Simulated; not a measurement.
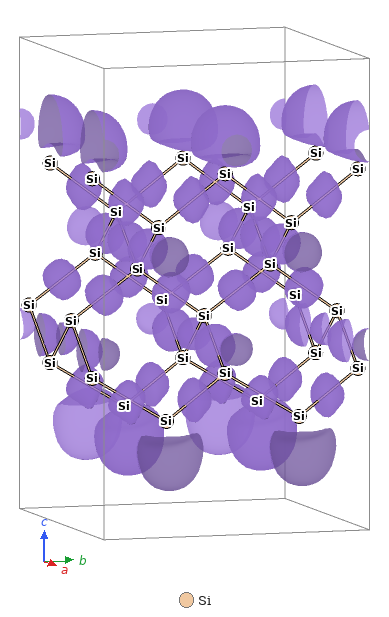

Figure 1: Si (slab). Isosurface of the ELF at 0.85 (purple), seen slightly off an axis. Core shells and regions of very low density are left out. Sticks mark near contacts.

Not relaxed (largest force 0.6 eV/Å).

These are results of DFT PBE, scalar-relativistic, plane waves, PAW, not measurements.

In a PAW calculation such maps are meaningful between the atoms, not at the nuclei.

### Identify the bonds, lone pairs and shells in this picture.

The surface consists of ten regions between bonded Si–Si atoms and two lobes on Si, pointing away from the bonds (lone pairs), counted in one cell of 6 atoms. Counts are for one cell; the picture repeats the cell along the surface.

Values along some short contacts:
Si–Si (2.37 Å): the ELF peaks at about 0.95 between the atoms. Si–Si (2.41 Å): the ELF peaks at about 0.95 between the atoms.

The PBE single point behind this (6 atoms in its input) took 7.4 s of wall time on 4 threads of Intel Xeon at 2.7 GHz, with a peak memory of 0.77 GiB. The host was shared, so the time is rough. The program was a development build.
